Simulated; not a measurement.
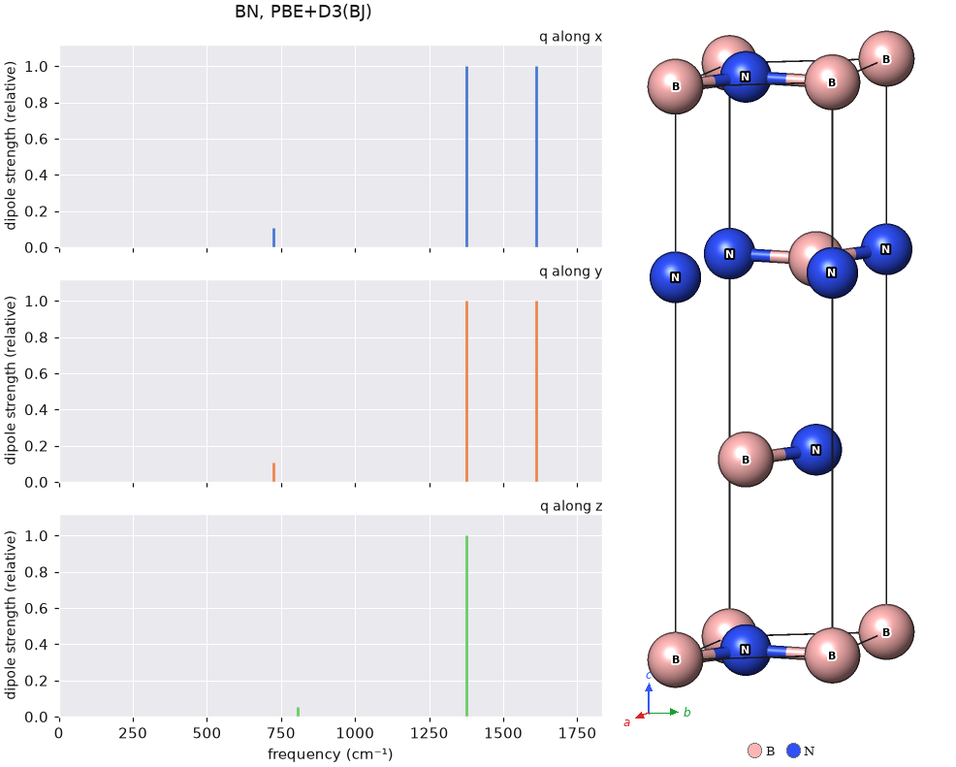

Polar optical modes, transverse and longitudinal, for each direction of approach to the zone centre for BN, space group R3m (No. 160). Each panel is scaled to its strongest line. The conventional cell is drawn beside the plot.

Along x the polar lines lie at 725.7, 1375.1, 1610.7 cm⁻¹; along y the polar lines lie at 725.7, 1375.1, 1610.7 cm⁻¹; along z the polar lines lie at 805.8, 1375.1 cm⁻¹ (lines above 2 % of the strongest).

Method: optical phonons of an insulator on the approach to the zone centre along x, y and z with the field of polar modes, imaginary frequencies are negative; plane waves with PAW datasets. Level: PBE with D3(BJ), no spin polarisation.

```
    setting     value
wave cutoff    420 eV
     k mesh  12×12×12
occupations     fixed
   pressure     4 GPa
```

Structure:
```
CELL_PARAMETERS angstrom
1.24862 0.72089 3.03005
-1.24862 0.72089 3.03005
0.00000 -1.44178 3.03005
ATOMIC_POSITIONS crystal
B 0.99996 0.99996 0.99996
N 0.33247 0.33247 0.33247
```

Time and hardware: the PBE+D3(BJ) phonon run behind this took 1.7 min of wall time on one thread of Intel Xeon at 2.5 GHz (Skylake/Cascade Lake), with a peak memory of 0.52 GiB. The host was shared, so the time is rough. The program was a development build.
